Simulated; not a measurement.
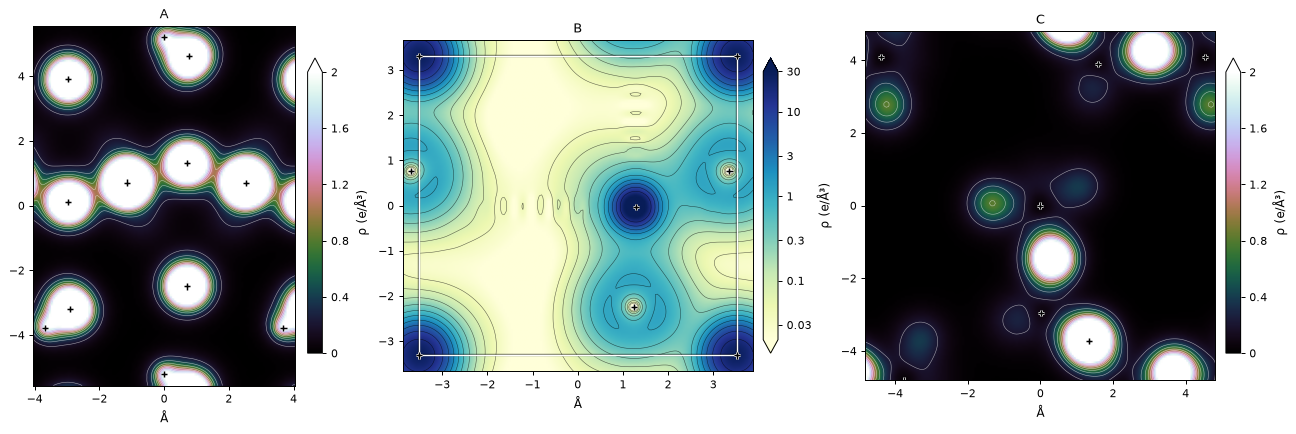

The valence pseudo-density of 3 systems, each on a plane through atoms (crosses mark nuclei in the plane).

All numbers below come from DFT, r2SCAN, plane-wave PAW, default files, scalar-relativistic.

System 1: BeF2, the (100) plane of the calculation cell. Space group R-3m; a structure from a database of computed crystals, not necessarily the ambient phase.

```cif
data_structure
_symmetry_space_group_name_H-M 'P 1'
_symmetry_Int_Tables_number 1
_cell_length_a 8.9329
_cell_length_b 8.9329
_cell_length_c 8.9329
_cell_angle_alpha 93.996
_cell_angle_beta 93.996
_cell_angle_gamma 93.996
_cell_volume 707.37
loop_
_atom_site_label
_atom_site_type_symbol
_atom_site_fract_x
_atom_site_fract_y
_atom_site_fract_z
_atom_site_occupancy
Be1 Be 0.12654 0.66700 0.89658 1
Be2 Be 0.33300 0.87346 0.10342 1
Be3 Be 0.89658 0.12654 0.66700 1
Be4 Be 0.33300 0.10342 0.87346 1
Be5 Be 0.66700 0.12654 0.89658 1
Be6 Be 0.10342 0.33300 0.87346 1
Be7 Be 0.66700 0.89658 0.12654 1
Be8 Be 0.87346 0.10342 0.33300 1
Be9 Be 0.89658 0.66700 0.12654 1
Be10 Be 0.87346 0.33300 0.10342 1
Be11 Be 0.12654 0.89658 0.66700 1
Be12 Be 0.10342 0.87346 0.33300 1
F1 F 0.01800 0.01800 0.31851 1
F2 F 0.75301 0.75301 0.11172 1
F3 F 0.85307 0.50000 0.14693 1
F4 F 0.73523 0.00000 0.26477 1
F5 F 0.14693 0.85307 0.50000 1
F6 F 0.26477 0.00000 0.73523 1
F7 F 0.24699 0.24699 0.88828 1
F8 F 0.68149 0.98200 0.98200 1
F9 F 0.24699 0.88828 0.24699 1
F10 F 0.85307 0.14693 0.50000 1
F11 F 0.98200 0.98200 0.68149 1
F12 F 0.50000 0.14693 0.85307 1
F13 F 0.00000 0.73523 0.26477 1
F14 F 0.26477 0.73523 0.00000 1
F15 F 0.88828 0.24699 0.24699 1
F16 F 0.31851 0.01800 0.01800 1
F17 F 0.73523 0.26477 0.00000 1
F18 F 0.75301 0.11172 0.75301 1
F19 F 0.00000 0.26477 0.73523 1
F20 F 0.50000 0.85307 0.14693 1
F21 F 0.01800 0.31851 0.01800 1
F22 F 0.11172 0.75301 0.75301 1
F23 F 0.98200 0.68149 0.98200 1
F24 F 0.14693 0.50000 0.85307 1
```

System 2: H2W2O7, the (011̄) plane of the calculation cell. Space group Fdd2; a structure from a database of computed crystals, not necessarily the ambient phase; not relaxed (largest force 0.7 eV/Å); computed pressure about −10 GPa in this cell.

```
H W O
1.0
     0.00000    5.21419    5.21313
     5.21044    0.00000    5.21313
     5.21044    5.21419    0.00000
H W O
4 4 14
Direct
  0.93051 0.72210 0.16415
  0.72210 0.93051 0.18324
  0.06676 0.08585 0.52790
  0.08585 0.06676 0.31949
  0.49917 0.49854 0.25170
  0.49941 0.99830 0.75146
  0.49854 0.49917 0.75059
  0.99830 0.49941 0.75084
  0.80814 0.44228 0.69195
  0.44228 0.80814 0.05763
  0.80851 0.80851 0.69149
  0.44342 0.44342 0.05658
  0.80777 0.44297 0.05731
  0.44297 0.80777 0.69195
  0.19237 0.55805 0.80772
  0.55805 0.19237 0.44186
  0.19342 0.19342 0.80658
  0.55851 0.55851 0.44149
  0.19269 0.55805 0.44223
  0.55805 0.19269 0.80703
  0.88331 0.88331 0.11669
  0.13331 0.13331 0.36669
```

System 3: CdAg2GeS4, the (100) plane of the conventional cell. Space group Pmn2₁; a structure from a database of computed crystals, not necessarily the ambient phase.

```
CELL_PARAMETERS angstrom
7.78800 0.00000 0.00000
0.00000 7.04452 0.00000
0.00000 0.00000 6.63618
ATOMIC_POSITIONS crystal
Cd 0.00000 0.14454 0.01579
Cd 0.50000 0.85546 0.51579
Ag 0.24298 0.32376 0.49470
Ag 0.75702 0.32376 0.49470
Ag 0.74298 0.67624 0.99470
Ag 0.25702 0.67624 0.99470
Ge 0.50000 0.17374 0.01210
Ge 0.00000 0.82626 0.51210
S 0.00000 0.81988 0.17662
S 0.76847 0.66634 0.61911
S 0.00000 0.12116 0.63097
S 0.50000 0.18012 0.67662
S 0.73153 0.33366 0.11911
S 0.23153 0.66634 0.61911
S 0.50000 0.87884 0.13097
S 0.26847 0.33366 0.11911
```

### Match each panel to its system.

Panel A is system 2, H2W2O7: the plane holds H, W and O. O–H (0.97 Å): the density is about 3.7 e/Å³ at the midpoint. Panel B is system 3, CdAg2GeS4: the plane holds Cd, Ge and S. Ge–S (2.23 Å): ρ is about 0.71 e/Å³ halfway. Panel C is system 1, BeF2: the plane holds Be and F. Be–F (1.54 Å): the density is about 1.1 e/Å³ at the midpoint.

Run times: 3 timed runs behind this (inputs of 16 to 36 atoms) needed 2.3 to 4.6 min of wall time each, on one thread of Arm Neoverse V1 or Arm Neoverse V2. Launch command: `dft run input.yaml --threads 1 --pin off --max-ram 2560MiB --backend cpu --events-out ev --progress --plain --runs-dir out`. The hosts were shared, and the program was a development build.
